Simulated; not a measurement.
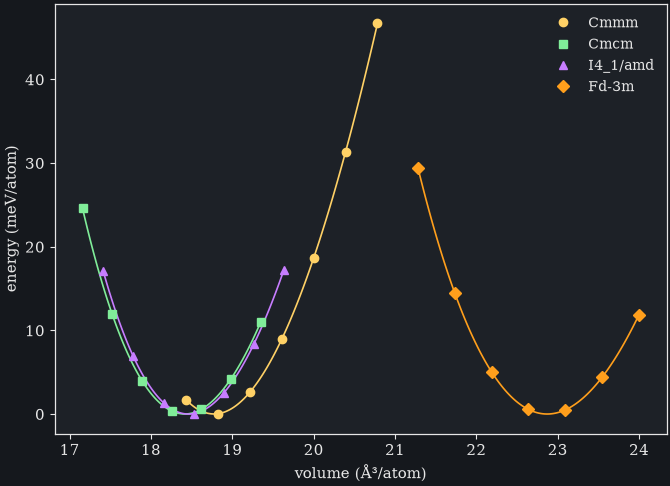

The plot gives the computed energy against volume, with one curve for each structure, for Ge. Each energy curve has its own zero, so the curves don't rank the structures.

How it was computed, with an electronic-structure code: plane-wave DFT, no spin polarisation; energies at scaled volumes of the given cell, shape and fractions fixed, counted from the fit's minimum, third-order Birch-Murnaghan fit. Level: PBE0.

```csv
setting,value
occupations,Fermi–Dirac
smearing width,0.05 eV
potentials,built-in PAW
wave cutoff,420 eV
density cutoff,1680 eV
```

Settings that differ: Cmmm: k mesh 6×6×6; Cmcm: k mesh 6×6×4; I4_1/amd: k mesh 6×6×6; Fd-3m: k mesh 6×6×6.

The numbers behind the figure:

Cmmm:
```json
{"volume (Å³/atom)": "18.43", "energy (meV/atom)": "1.70"}
{"volume (Å³/atom)": "18.82", "energy (meV/atom)": "0.03"}
{"volume (Å³/atom)": "19.21", "energy (meV/atom)": "2.60"}
{"volume (Å³/atom)": "19.61", "energy (meV/atom)": "8.95"}
{"volume (Å³/atom)": "20.00", "energy (meV/atom)": "18.64"}
{"volume (Å³/atom)": "20.39", "energy (meV/atom)": "31.34"}
{"volume (Å³/atom)": "20.78", "energy (meV/atom)": "46.70"}
```

Cmcm:
```json
{"volume (Å³/atom)": "17.16", "energy (meV/atom)": "24.60"}
{"volume (Å³/atom)": "17.52", "energy (meV/atom)": "11.93"}
{"volume (Å³/atom)": "17.89", "energy (meV/atom)": "4.00"}
{"volume (Å³/atom)": "18.25", "energy (meV/atom)": "0.36"}
{"volume (Å³/atom)": "18.62", "energy (meV/atom)": "0.56"}
{"volume (Å³/atom)": "18.98", "energy (meV/atom)": "4.22"}
{"volume (Å³/atom)": "19.35", "energy (meV/atom)": "10.99"}
```

I4_1/amd:
```json
{"volume (Å³/atom)": "17.41", "energy (meV/atom)": "17.07"}
{"volume (Å³/atom)": "17.78", "energy (meV/atom)": "6.90"}
{"volume (Å³/atom)": "18.15", "energy (meV/atom)": "1.36"}
{"volume (Å³/atom)": "18.52", "energy (meV/atom)": "0.05"}
{"volume (Å³/atom)": "18.89", "energy (meV/atom)": "2.52"}
{"volume (Å³/atom)": "19.27", "energy (meV/atom)": "8.39"}
{"volume (Å³/atom)": "19.64", "energy (meV/atom)": "17.27"}
```

Fd-3m:
```json
{"volume (Å³/atom)": "21.28", "energy (meV/atom)": "29.46"}
{"volume (Å³/atom)": "21.73", "energy (meV/atom)": "14.47"}
{"volume (Å³/atom)": "22.19", "energy (meV/atom)": "5.05"}
{"volume (Å³/atom)": "22.64", "energy (meV/atom)": "0.55"}
{"volume (Å³/atom)": "23.09", "energy (meV/atom)": "0.50"}
{"volume (Å³/atom)": "23.54", "energy (meV/atom)": "4.39"}
{"volume (Å³/atom)": "24.00", "energy (meV/atom)": "11.86"}
```

Note: coarse k mesh (Cmmm, I4_1/amd); the atomic fractions, and in a volume scan the shape, are frozen while scaling, which makes layered, chain and framework solids too stiff.

Time and hardware: 4 timed runs behind this (PBE0 equation of state) took 2.8 to 8 min of wall time each, on 2 threads of various AMD EPYC and Intel Xeon processors. The hosts were shared with other jobs. The program was a development build.
